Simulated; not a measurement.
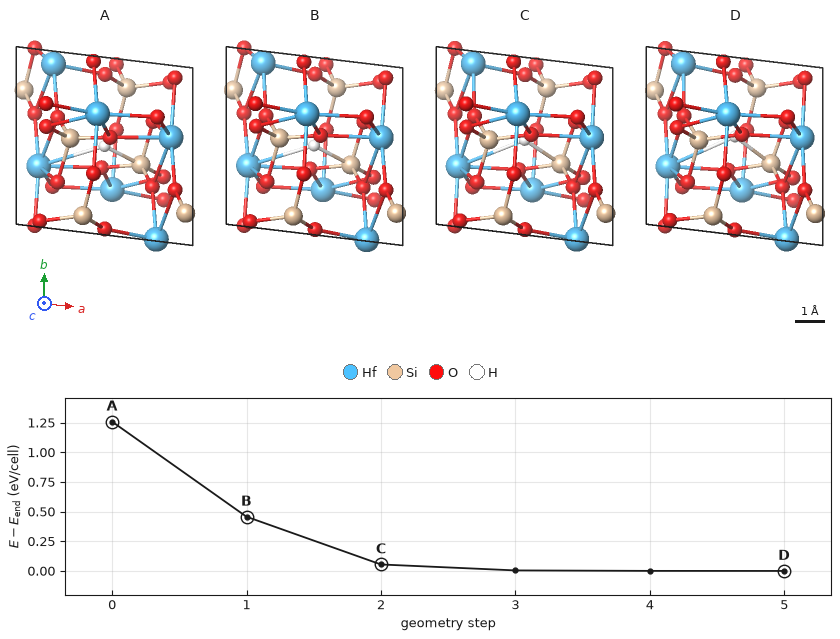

Frames of a relaxation of a defect cell of composition Hf6Si6HO24, marked on the history of the run. Style: ball-and-stick. Shown: the cell of the calculation (origin shifted), along the c axis.

Atoms near the defect were shaken at random by about 0.05 Å in each direction, so part of the fall in energy undoes that.

The calculation used an electronic-structure code, DFT PBE, scalar-relativistic, plane waves, PAW. (plane-wave cutoff 420 eV; k-point mesh 2 × 2 × 2; occupations gaussian; smearing width 0.02 eV; collinear spin; atoms relaxed in a fixed cell; force threshold 0.03 eV/Å; at most 40 steps)

What happens along the run?

The largest move is that of the H atom, 0.34 Å roughly along [0 3 1]. By element the largest moves are H 0.34 Å, O 0.16 Å, Si 0.08 Å, Hf 0.04 Å. The cell stays as it was. Near-neighbour distances that change, for instance: O–Si 1.499 → 1.656 Å, H–Hf 2.747 → 2.892 Å, H–Si 1.762 → 1.889 Å, Hf–O 2.342 → 2.226 Å. Among the angles between lasting bonds that change: O–Si–O 114.9° → 122.3°, O–Si–O 101.3° → 94.4°, Hf–O–Si 152.6° → 145.9°. After 5 geometry steps the energy has fallen by 1.259 eV per cell of the calculation. Largest force component: 5.3 eV/Å at the start, 0.0063 eV/Å at the end. The run took 110 s on 8 threads of Arm Neoverse V1, with other jobs on the host, peak memory 3.1 GiB. From step 0 to 1: an O atom moves most (0.10 Å), energy −0.802 eV per cell of the calculation. From step 1 to 2: the H atom moves most (0.20 Å), energy −0.403 eV per cell of the calculation. From step 2 to 5: the H atom moves most (0.12 Å), energy −54.6 meV per cell of the calculation.

```
step  E − E(0), meV/atom  largest force component, eV/Å
   0                0.00                         5.3366
   1              -21.67                         3.1734
   2              -32.55                         0.9691
   3              -33.91                         0.1074
   4              -34.01                         0.0345
   5              -34.03                         0.0063
```

Limits of the set-up: the periodic images lie only 6.6 Å apart, so the values are limited by the cell's size.
